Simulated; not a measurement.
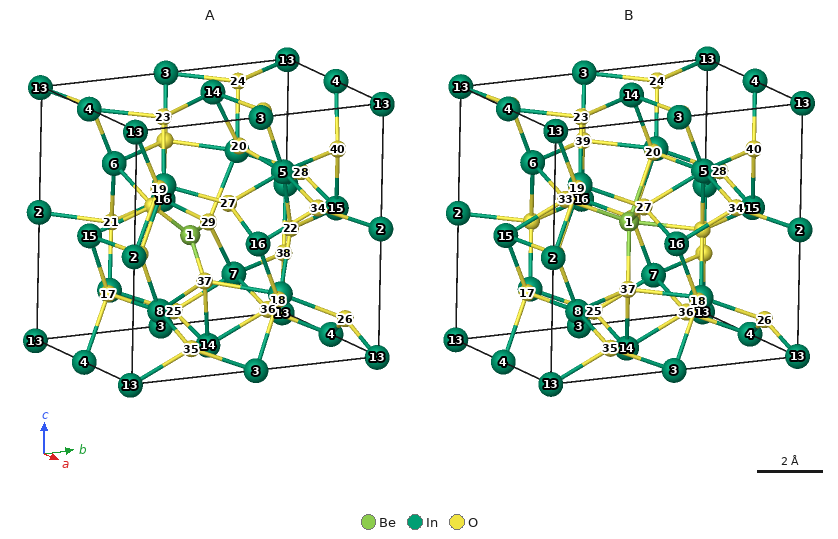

Two geometries of a defect cell of composition BeIn15O24, drawn at one scale. One is the start of a relaxation, the other its converged end. The picture is a ball-and-stick view of the cell of the calculation (origin shifted), seen slightly off an axis.

Computed with an electronic-structure code, DFT PBE, scalar-relativistic, plane waves, PAW. Settings: plane-wave cutoff 420 eV; k-point mesh 2 × 2 × 2; occupations gaussian; smearing width 0.02 eV; mesh shifted by (0.5, 0.5, 0.5); collinear spin; atoms relaxed in a fixed cell; force threshold 0.03 eV/Å; at most 40 steps.

> Which of the two is the end point?

Structure A is the relaxed one. Over 9 accepted moves (10 points after the start) the energy falls by 1.898 eV per cell of the calculation. Largest force component: 1.2 eV/Å at the start, 0.02 eV/Å at the end. 1 step only repeated the SCF at the same geometry. The largest move is that of the Be atom, 0.85 Å along [−1 −1 −1]. By element the largest moves are Be 0.85 Å, O 0.33 Å, In 0.12 Å. The cell stays as it was. Some distances before and after: Be–O 2.288 → 3.185 Å, Be–O 2.156 → 1.643 Å, In–O 2.288 → 2.404 Å, In–O 2.288 → 2.184 Å. Among the angles between lasting bonds that change: In–O–In 131.4° → 119.0°, O–In–O 77.5° → 88.1°, O–In–O 159.8° → 168.8°. Cost: 3.2 min on 8 threads of Arm Neoverse V2 (shared host), peak memory 2.4 GiB.

Limits of the set-up: the periodic images lie only 8.1 Å apart, so the values are limited by the cell's size.
